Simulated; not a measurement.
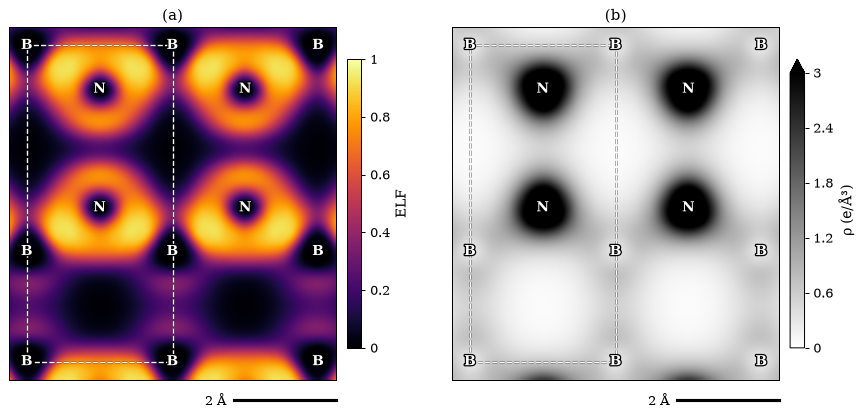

The picture shows: BN. (a) ELF; (b) valence charge density (pseudo) on the (11̄0) plane of the conventional cell.

Space group P4₂/mnm; a point of a scan over the structure, not its minimum; a cell that goes back to a database of computed crystals (as listed there, or changed since), not necessarily the ambient phase; not relaxed (largest force 0.6 eV/Å); computed pressure about −28 GPa in this cell; PAW files of the earlier set (soft_1).

The calculation used an electronic-structure code, DFT PBEsol, scalar-relativistic, plane waves, PAW.

The density is the valence pseudo-density of a PAW calculation; it isn't the true density close to the nuclei.

**Describe what can be read from this map.**

- The section cuts through B and N sites.
- B–N (1.66 Å): ρ at the midpoint is about 1.2 e/Å³; the ELF peaks at about 0.90 between the atoms: a polar covalent bond.
- Between the atoms the lowest density in this plane is 0.05 e/Å³.

**Does the calculation make it a metal, or give it a gap?**

It is gapped, with a Kohn–Sham gap of 3.7 eV on the k-point mesh (the band edges may lie off the mesh, which would make the gap smaller).

Time and hardware: the PBEsol single point behind this (8 atoms in its input) took 9.9 s (wall time) on 2 threads of Arm Neoverse N1, with a peak memory of 0.36 GiB. Command: `dft run input.yaml --threads 2 --pin off --max-ram 4096MiB --backend cpu --events-out ev --progress --plain --runs-dir out`. The host was shared, and the program was a development build.
